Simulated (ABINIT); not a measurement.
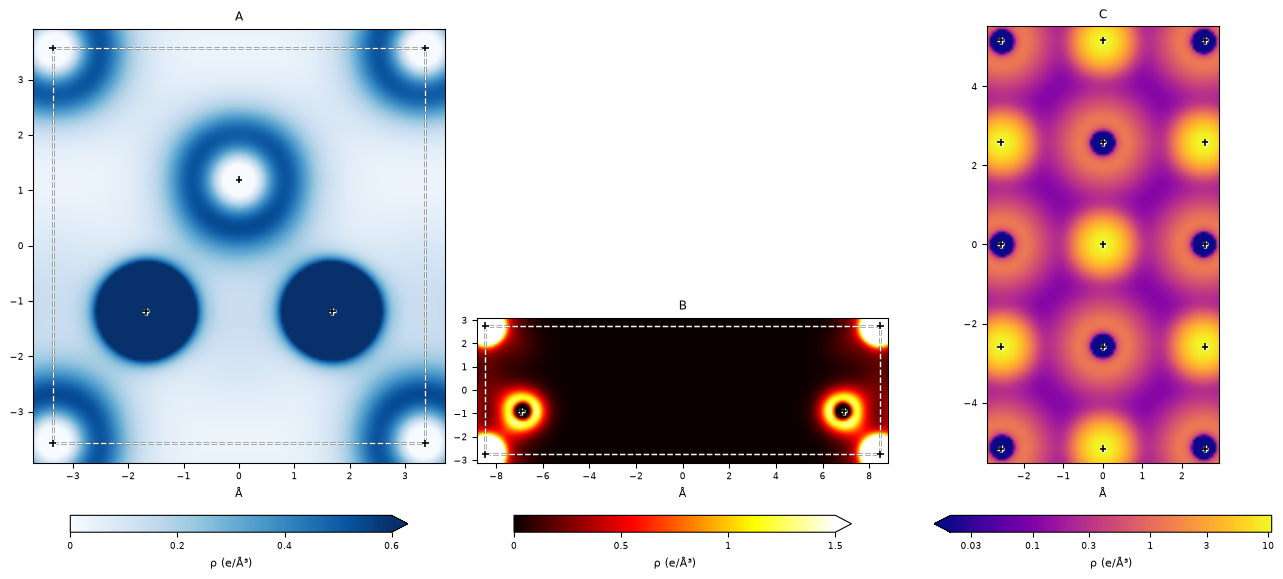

The valence charge density (pseudo) of 3 systems, each on a plane through atoms (crosses mark nuclei in the plane).

All numbers below come from Kohn-Sham DFT of a periodic cell, PBE, JTH PAW PBE v2.0 (ABINIT).

System 1: ScTe, the (110) plane of the conventional cell. Space group P6₃/mmc; computed pressure about 3 GPa in this cell.

```
CELL_PARAMETERS angstrom
4.12200 0.00000 0.00000
-2.06100 3.56976 0.00000
0.00000 0.00000 6.73500
ATOMIC_POSITIONS crystal
Te 0.66667 0.33333 0.75000
Te 0.33333 0.66667 0.25000
Sc 0.00000 0.00000 0.50000
Sc 0.00000 0.00000 0.00000
```

System 2: ScS, the (001) plane of the conventional cell. Space group Fm-3m; computed pressure about 3 GPa in this cell.

System 3: WS₂, the (110) plane of the conventional cell. Space group P-6m2; a cell that goes back to a database of computed crystals (as listed there, or changed since), not necessarily the ambient phase.

```yaml
crystal:
  lattice:
    - [3.18352, 0.00000, 0.00000]
    - [-1.59176, 2.75701, 0.00000]
    - [0.00000, 0.00000, 16.95058]
  atoms:
    - { symbol: W, position: [0.00000, 0.00000, 0.00000] }
    - { symbol: S, position: [0.33333, 0.66667, 0.09200] }
    - { symbol: S, position: [0.33333, 0.66667, 0.90800] }
```

**Match each panel to its system.**

Panel A is system 1, ScTe: the plane holds Te and Sc. Sc–Te (2.92 Å): the density is about 0.26 e/Å³ at the midpoint, with its minimum of 0.22 e/Å³ about 1.3 Å from Sc. Panel B is system 3, WS₂: the plane holds W and S. W–S (2.41 Å): ρ at the midpoint is about 0.63 e/Å³. Panel C is system 2, ScS: the plane holds Sc and S. Sc–S (2.58 Å): the density is about 0.31 e/Å³ at the midpoint.

Cost: 3 timed runs behind this (PBE single point; inputs of 2 to 4 atoms) needed 20 s to 1.9 min of wall time each, on one thread of various Intel Xeon processors. Launch command: `abinit run.abi > log 2>&1`. The hosts were shared, so the times are rough.
